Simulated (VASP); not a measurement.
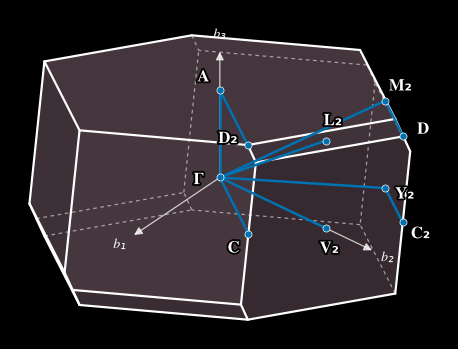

Crystal: CrBr2, the end point of a relaxation with VASP 6.6.1, VASP Kohn-Sham DFT of a periodic cell, PBE, VASP PAW PBE potentials, recommended. The first Brillouin zone and its special points. Symmetry computed with spglib at a tolerance of 0.002 Å; standard conventional cell.

Space group No. 12, C2/m; a = 7.515 Å, b = 3.652 Å, c = 6.957 Å, α = 90.00°, β = 95.86°, γ = 90.00°.

Labels and path follow the convention of Hinuma et al. (2017), as computed by seekpath; the arrows show the directions of the reciprocal primitive vectors b₁, b₂, b₃, in which coordinates are given; lengths include the factor 2π.

Q: List the special points with their coordinates and distances from Γ.

A:
```tsv
point	k₁	k₂	k₃	length of k (1/Å)
Γ	0	0	0	0.000
Y₂	−1/2	1/2	0	0.840
A	0	0	1/2	0.454
M₂	−1/2	1/2	1/2	0.914
V₂	0	1/2	0	0.957
L₂	0	1/2	1/2	1.041
C	0.310	0.310	0	1.066
C₂	−0.310	0.690	0	1.066
D	−0.303	0.697	1/2	1.137
D₂	0.303	0.303	1/2	1.137
```

Q: What is the zone's volume?

A: (2π)³ over the primitive cell's volume of 94.96 Å³: 2.61 Å⁻³.

Run time: the PBE cell relaxation behind this (3 atoms in its input) took 15 min on one MPI rank of Intel Xeon 6975P-C (Granite Rapids). Launch command: `mpirun -np 1 vasp_std > vasp.out`. The host was shared with other jobs.
